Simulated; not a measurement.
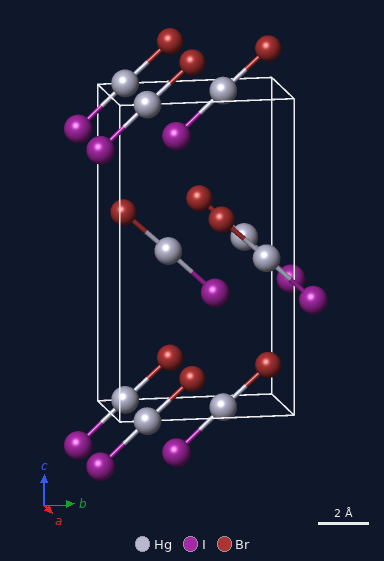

The image is a ball-and-stick drawing of a crystal, viewed slightly off an axis. Atoms at the boundary of the conventional unit cell (the box) are drawn once for each face, edge or corner they touch. Finite groups of bonded atoms are drawn whole.

HgIBr, space group Cmc2_1 (No. 36), a = 4.553 Å, b = 7.202 Å, c = 13.077 Å, α = 90.00°, β = 90.00°, γ = 90.00°. Its origin is a structure listed in the Materials Project. Earlier steps of the study, as a rule a relaxation of our own, may have changed the cell and positions, so they can lie some per cent off the listed ones. A calculation with the program used it as input.

This one geometry was computed with an electronic-structure code (DFT, plane waves, PAW) at three levels of theory: PBE, HSE06 and r2SCAN.

### How does the band gap change with the level of theory?

PBE: a gap of 1.99 eV, indirect; r2SCAN: a gap of 2.38 eV, indirect; HSE06: a gap of 2.96 eV, indirect.

### Collect the results in a table.

| level | cutoff (eV) | k-mesh of the run's cell | gap (eV) | pressure (GPa) |
| --- | --- | --- | --- | --- |
| PBE | 420 | 6×6×2 | 1.99 | 1.9 |
| HSE06 | 420 | 4×4×2 | 2.96 | 1.0 |
| r2SCAN | 500 | 6×6×2 | 2.38 | 0.8 |

Gaps are taken on the k-mesh or band path of each run.

Wall-clock times with 6 atoms in the input: PBE single point, 9 s; r2SCAN single point, 17 s; HSE06 single point, 2.9 min. They ran on 4 threads of Arm Neoverse V1. The times give a sense of scale, and aren't a controlled comparison. The hosts were shared, so the times are rough. The program was a development build.
